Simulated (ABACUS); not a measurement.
Run report: MnO, band-structure run (part 2 of 3)

Continued. System: MnO (Fm-3m, 2 atoms in the cell). Method: Kohn-Sham DFT of a periodic cell, LDA, SG15 ONCV 1.2 PBE, spin-polarised (ABACUS 3.10.1); cutoff 1360.57 eV, 7×7×7 k-mesh, fermi-dirac of 0.05 eV, collinear spins. The structure derives from a Materials Project entry. It belongs to a series of runs on one base structure; here: functional = LDA.

Geometry of the input (Å; fractional positions):
```
0.0000  2.2239  2.2239
2.2239  0.0000  2.2239
2.2239  2.2239  0.0000
Mn 0.0000  0.0000  0.0000
O  0.5000  0.5000  0.5000
```

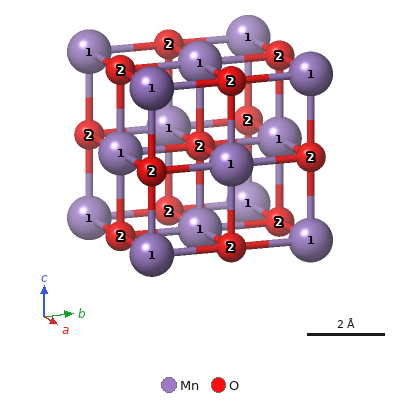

**Figure 1.** The input geometry (ball-and-stick view of the cell 4 times as large as that of the calculation, set on its symmetry axes, seen slightly off an axis; atoms are numbered from 1 in the order of the input). An atom can appear more than once, as a periodic image.

**What the program printed, continued**
```
 SETUP THE PLANE WAVE BASIS
 energy cutoff for charge/potential (unit:Ry) = 400
            fft grid for charge/potential = [ 40, 40, 40 ]
                        fft grid division = [ 5, 5, 5 ]
        big fft grid for charge/potential = [ 8, 8, 8 ]
                                     nbxx = 128
                                     nrxx = 16000

 SETUP PLANE WAVES FOR CHARGE/POTENTIAL
                    number of plane waves = 19987
                         number of sticks = 967

 PARALLEL PW FOR CHARGE/POTENTIAL
     PROC   COLUMNS(POT)             PW
        1            241           4997
        2            241           4997
        3            244           4996
        4            241           4997
 --------------- sum -------------------
        4            967          19987
                            number of |g| = 240
                                  max |g| = 36.142
                                  min |g| = 0.151645

----------- Double Check Mixing Parameters Begin ------------
mixing_type: broyden
mixing_beta: 0.4
mixing_gg0: 1
mixing_gg0_min: 0.1
mixing_beta_mag: 1.6
mixing_gg0_mag: 0
mixing_ndim: 8
----------- Double Check Mixing Parameters End ------------

 LATTICE VECTORS: (CARTESIAN COORDINATE: IN UNIT OF A0)
                   +0            +2.22391            +2.22391
             +2.22391                  +0            +2.22391
             +2.22391            +2.22391                  +0
                       right hand lattice = 1
                                   NORM_A = 3.14508
                                   NORM_B = 3.14508
                                   NORM_C = 3.14508
                           ALPHA (DEGREE) = 60
                           BETA  (DEGREE) = 60
                           GAMMA (DEGREE) = 60

 The lattice vectors have been changed (STRU_SIMPLE.cif)

(for optimal symmetric configuration:)
                             BRAVAIS TYPE = 3
                     BRAVAIS LATTICE NAME = 03. Cubic F (face-centered)
                                    ibrav = 3
                                    IBRAV = 3
                                  BRAVAIS = FACE CENTERED CUBIC
                       LATTICE CONSTANT A = 4.44782
Original cell was already a primitive cell.
                        ROTATION MATRICES = 48
              PURE POINT GROUP OPERATIONS = 48
                   SPACE GROUP OPERATIONS = 48
                              POINT GROUP = O_h
               POINT GROUP IN SPACE GROUP = O_h

 SETUP K-POINTS
                                    nspin = 2
                   Input type of k points = Monkhorst-Pack(Gamma)
                                   nkstot = 343
                       right hand lattice = 1
(for reciprocal lattice: )
                             BRAVAIS TYPE = 2
                     BRAVAIS LATTICE NAME = 02. Cubic I (body-centered)
                                    ibrav = 2
                       right hand lattice = 1
(for k-lattice: )
                             BRAVAIS TYPE = 2
                     BRAVAIS LATTICE NAME = 02. Cubic I (body-centered)
                                    ibrav = 2
                       right hand lattice = 1
                        ROTATION MATRICES = 48
                               nkstot_ibz = 20
K-POINTS REDUCTION ACCORDING TO SYMMETRY
     IBZ    DIRECT_X    DIRECT_Y    DIRECT_Z  WEIGHT  ibz2bz
       1  0.00000000  0.00000000  0.00000000  0.0029       0
       2  0.14285714  0.14285714  0.14285714  0.0233       1
       3  0.28571429  0.28571429  0.28571429  0.0233       2
       4  0.42857143  0.42857143  0.42857143  0.0233       3
       5  0.14285714  0.14285714  0.00000000  0.0175       8
       6  0.28571429  0.14285714  0.28571429  0.0700       9
       7  0.42857143  0.28571429  0.42857143  0.0700      10
       8 -0.42857143  0.42857143  0.42857143  0.0700      11
       9  0.42857143  0.28571429  0.28571429  0.0700      12
      10  0.28571429  0.14285714  0.14285714  0.0350      13
      11  0.28571429  0.28571429  0.00000000  0.0175      16
      12  0.42857143  0.42857143  0.14285714  0.0700      17
      13 -0.28571429  0.42857143  0.42857143  0.0700      18
      14 -0.42857143  0.28571429  0.28571429  0.0350      19
      15  0.42857143  0.42857143  0.00000000  0.0175      24
      16 -0.14285714  0.42857143  0.42857143  0.0350      25
      17  0.42857143  0.28571429  0.14285714  0.0700      66
      18 -0.42857143  0.42857143  0.28571429  0.1399      67
      19 -0.42857143  0.42857143  0.14285714  0.0700      74
      20 -0.28571429  0.42857143  0.28571429  0.0700      75

                               nkstot now = 20
[... K-POINTS DIRECT COORDINATES: 20 rows ...]

           k-point number in this process = 20
       minimum distributed K point number = 20
[... stars of the k points ...]
                             nks(nspin=2) = 40
                          nkstot(nspin=2) = 40

[... K-POINTS CARTESIAN COORDINATES: 40 rows ...]

[... K-POINTS DIRECT COORDINATES: 40 rows ...]

 SETUP PLANE WAVES FOR WAVE FUNCTIONS
     energy cutoff for wavefunc (unit:Ry) = 100
              fft grid for wave functions = [ 40, 40, 40 ]
                    number of plane waves = 3383
                         number of sticks = 301

 PARALLEL PW FOR WAVE FUNCTIONS
     PROC   COLUMNS(POT)             PW
        1             75            846
        2             75            846
        3             75            846
        4             76            845
 --------------- sum -------------------
        4            301           3383

 SET NONLOCAL PSEUDOPOTENTIAL PROJECTORS
 SET NONLOCAL PSEUDOPOTENTIAL PROJECTORS
 max number of nonlocal projetors among all species is 6

 -------------------------------------------
 SELF-CONSISTENT
 -------------------------------------------

 SETUP SEARCHING RADIUS FOR PROGRAM TO SEARCH ADJACENT ATOMS
                  longest orb rcut (Bohr) = 7
   longest nonlocal projector rcut (Bohr) = 2.52
                     search radius (Bohr) = 19
              searching radius is (Bohr)) = 19
         searching radius unit is (Bohr)) = 1.89
                         PeriodicBoundary = 1
                        Radius(unit:lat0) = 10.1
                                   glayer = [ 5, 5, 5 ]
                             glayer_minus = [ 4, 4, 4 ]

Find the coordinate range of the input atom(unit:lat0).
                                  min_tau = [ -17.8, -17.8, -17.8 ]
                                  max_tau = [ 20, 20, 20 ]
                                BoxNumber = [ 9, 9, 9 ]

 SETUP EXTENDED REAL SPACE GRID FOR GRID INTEGRATION
                          real space grid = [ 40, 40, 40 ]
                 big cell numbers in grid = [ 8, 8, 8 ]
             meshcell numbers in big cell = [ 5, 5, 5 ]
                        extended fft grid = [ 12, 12, 12 ]
                dimension of extened grid = [ 33, 33, 33 ]
                            UnitCellTotal = 125
              Atom number in sub-FFT-grid = 2
    Local orbitals number in sub-FFT-grid = 39
                                ParaV.nnr = 35548
                                 init_chg = atomic

 LCAO ALGORITHM --------------- ION=   1  ELEC=   1--------------------------------
          total magnetism (Bohr mag/cell) = 4.54747
       absolute magnetism (Bohr mag/cell) = 4.54747
                        nelec for spin up = 12.7737
                      nelec for spin down = 8.22626

 Density error is 0.105256708735
----------------------------------------------------------
     Energy           Rydberg                 eV
----------------------------------------------------------
 E_KohnSham     -230.4797008829      -3135.8372053430
 E_Harris       -230.9087722028      -3141.6750201423
 E_Fermi        0.9956694974         13.5467784892
----------------------------------------------------------

 LCAO ALGORITHM --------------- ION=   1  ELEC=   2--------------------------------
          total magnetism (Bohr mag/cell) = 4.65854
       absolute magnetism (Bohr mag/cell) = 4.65854
                        nelec for spin up = 12.8293
                      nelec for spin down = 8.17073

 Density error is 0.051231785017
----------------------------------------------------------
     Energy           Rydberg                 eV
----------------------------------------------------------
 E_KohnSham     -230.5366426549      -3136.6119378967
 E_Harris       -229.8386467402      -3127.1152162760
 E_Fermi        0.9878655298         13.4406000632
----------------------------------------------------------

 LCAO ALGORITHM --------------- ION=   1  ELEC=   3--------------------------------
          total magnetism (Bohr mag/cell) = 4.59971
       absolute magnetism (Bohr mag/cell) = 4.59971
                        nelec for spin up = 12.7999
                      nelec for spin down = 8.20015

 Density error is 0.0184734568078
----------------------------------------------------------
     Energy           Rydberg                 eV
----------------------------------------------------------
 E_KohnSham     -230.5380044170      -3136.6304656202
 E_Harris       -230.2874925211      -3133.2220764192
 E_Fermi        0.9910475295         13.4838933899
----------------------------------------------------------

 LCAO ALGORITHM --------------- ION=   1  ELEC=   4--------------------------------
          total magnetism (Bohr mag/cell) = 4.59129
       absolute magnetism (Bohr mag/cell) = 4.59129
                        nelec for spin up = 12.7956
                      nelec for spin down = 8.20436

 Density error is 0.0114579088903
----------------------------------------------------------
     Energy           Rydberg                 eV
----------------------------------------------------------
 E_KohnSham     -230.5377506618      -3136.6270131039
 E_Harris       -230.4672684095      -3135.6680528646
 E_Fermi        0.9949067484         13.5364007575
----------------------------------------------------------

 LCAO ALGORITHM --------------- ION=   1  ELEC=   5--------------------------------
          total magnetism (Bohr mag/cell) = 4.58487
       absolute magnetism (Bohr mag/cell) = 4.58487
                        nelec for spin up = 12.7924
                      nelec for spin down = 8.20757

 Density error is 0.001718305322
----------------------------------------------------------
     Energy           Rydberg                 eV
----------------------------------------------------------
 E_KohnSham     -230.5377856974      -3136.6274897880
 E_Harris       -230.5589380818      -3136.9152827421
 E_Fermi        0.9984091527         13.5840534117
----------------------------------------------------------

 LCAO ALGORITHM --------------- ION=   1  ELEC=   6--------------------------------
          total magnetism (Bohr mag/cell) = 4.58388
       absolute magnetism (Bohr mag/cell) = 4.58388
                        nelec for spin up = 12.7919
                      nelec for spin down = 8.20806

 Density error is 0.000501494631337
----------------------------------------------------------
     Energy           Rydberg                 eV
----------------------------------------------------------
 E_KohnSham     -230.5377883237      -3136.6275255202
 E_Harris       -230.5432397681      -3136.7016962264
 E_Fermi        0.9980598202         13.5793004998
----------------------------------------------------------

 LCAO ALGORITHM --------------- ION=   1  ELEC=   7--------------------------------
          total magnetism (Bohr mag/cell) = 4.58486
       absolute magnetism (Bohr mag/cell) = 4.58486
                        nelec for spin up = 12.7924
                      nelec for spin down = 8.20757

 Density error is 0.00017420689555
----------------------------------------------------------
     Energy           Rydberg                 eV
----------------------------------------------------------
 E_KohnSham     -230.5377885601      -3136.6275287370
 E_Harris       -230.5390212228      -3136.6442999728
 E_Fermi        0.9980042170         13.5785439792
----------------------------------------------------------

 LCAO ALGORITHM --------------- ION=   1  ELEC=   8--------------------------------
          total magnetism (Bohr mag/cell) = 4.58482
       absolute magnetism (Bohr mag/cell) = 4.58482
                        nelec for spin up = 12.7924
                      nelec for spin down = 8.20759

 Density error is 9.25705433571e-05
----------------------------------------------------------
     Energy           Rydberg                 eV
----------------------------------------------------------
 E_KohnSham     -230.5377885936      -3136.6275291926
 E_Harris       -230.5367587817      -3136.6135178832
 E_Fermi        0.9979720351         13.5781061214
----------------------------------------------------------

 LCAO ALGORITHM --------------- ION=   1  ELEC=   9--------------------------------
          total magnetism (Bohr mag/cell) = 4.58478
       absolute magnetism (Bohr mag/cell) = 4.58478
                        nelec for spin up = 12.7924
                      nelec for spin down = 8.20761

 Density error is 2.43343756417e-05
----------------------------------------------------------
     Energy           Rydberg                 eV
----------------------------------------------------------
 E_KohnSham     -230.5377885976      -3136.6275292463
 E_Harris       -230.5374118143      -3136.6224028470
 E_Fermi        0.9980026946         13.5785232656
----------------------------------------------------------

 LCAO ALGORITHM --------------- ION=   1  ELEC=  10--------------------------------
          total magnetism (Bohr mag/cell) = 4.5848
       absolute magnetism (Bohr mag/cell) = 4.5848
                        nelec for spin up = 12.7924
                      nelec for spin down = 8.2076

 Density error is 3.34654278575e-06
----------------------------------------------------------
     Energy           Rydberg                 eV
----------------------------------------------------------
 E_KohnSham     -230.5377885980      -3136.6275292527
 E_Harris       -230.5377060097      -3136.6264055811
 E_Fermi        0.9980111512         13.5786383232
----------------------------------------------------------
```
